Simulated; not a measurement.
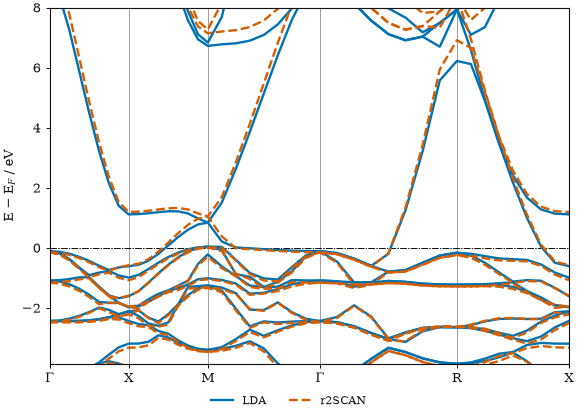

Band structures of CsCl-type PdCu, space group Pm-3m (No. 221), 2 atoms in the cell (cubic a = 2.988 Å), by two methods on the same cell. Each is counted from its own Fermi level.

What changes from one method to the other?

Answer. Both give a metal. Levels within 1 eV of the Fermi level in either run differ by 0.05 eV on average and by 0.21 eV at most (at M).

Settings. LDA: all-electron LAPW, no spin polarisation, no spin-orbit coupling, 9×9×9 k mesh, Fermi-Dirac smearing of 0.05 eV. r2SCAN: all-electron LAPW, no spin polarisation, no spin-orbit coupling, 9×9×9 k mesh, Fermi-Dirac smearing of 0.05 eV.

The cell is at −1 GPa in r2SCAN and −10 GPa in LDA.

Cost: of two timed runs behind this (inputs of 2 atoms), the shorter needed 14 s of wall time and the longer 18 s, on one thread of Arm Neoverse V2. The hosts were shared with other jobs. The program was a development build.
